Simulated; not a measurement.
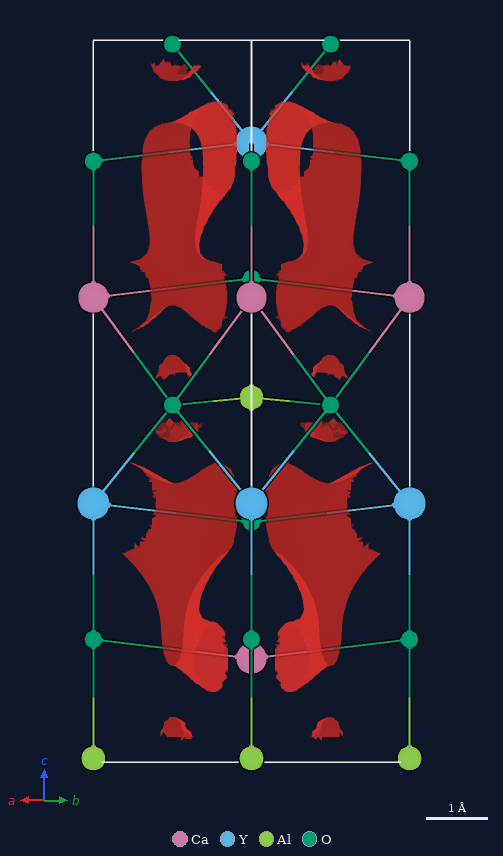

The picture shows: CaYAlO4. Where the extra electron sits when 0.25 electron is added to the 7-atom cell of the calculation (uniform compensating background, atoms fixed); the change of density for each carrier, counted positive where the carrier is: red surfaces at +0.02, none at −0.02 1/Å³, in the conventional cell seen along [110] (the regions close to the nuclei are left out). Cores are masked to 1.0 Å (Ca), 1.0 Å (Y), 0.8 Å (Al) and 0.6 Å (O).

Space group I4mm. The cell comes from a database of computed structures, not from a measurement.

These are results of DFT PBE, scalar-relativistic, plane waves, PAW, not measurements.

In a PAW calculation such maps are meaningful between the atoms, not at the nuclei.

```
CELL_PARAMETERS angstrom
3.68242 0.00000 0.00000
0.00000 3.68242 0.00000
0.00000 0.00000 11.88794
ATOMIC_POSITIONS crystal
Ca 0.50000 0.50000 0.14376
Ca 0.00000 0.00000 0.64376
Y 0.00000 0.00000 0.35861
Y 0.50000 0.50000 0.85861
Al 0.00000 0.00000 0.00533
Al 0.50000 0.50000 0.50533
O 0.50000 0.50000 0.33270
O 0.00000 0.00000 0.83270
O 0.00000 0.00000 0.17019
O 0.50000 0.50000 0.67019
O 0.00000 0.50000 0.49471
O 0.50000 0.00000 0.99471
O 0.50000 0.00000 0.49471
O 0.00000 0.50000 0.99471
```

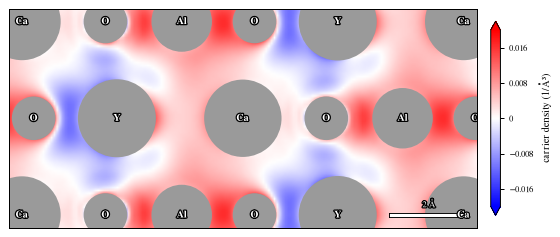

The same field as a map on the (110) plane of the conventional cell, with grey discs over the atomic cores.

Q: Where does the doped charge go?

A: Summed over atomic cells sized by the Bader volumes, the added electron divides as O about 50 %, Y about 30 %, Ca about 15 % and Al little; the most favoured element is Y, which fills 15 % of the volume.
- Over the whole cell, outside the cores, it is densest at the edge of the masked core of Y.
- The counter-flow of charge adds up to under 0.1 e for each carrier.
- These are shares of the net change, screening included; the states that take the carrier can be more concentrated.

Of two timed runs behind this (inputs of 7 atoms), the shorter took 48 s of wall time and the longer 49 s, on 2 threads of Arm Neoverse N1. Launch command: `dft run input.yaml --threads 2 --pin off --max-ram 4096MiB --backend cpu --events-out ev --progress --plain --runs-dir out`. The hosts were shared, and the program was a development build.
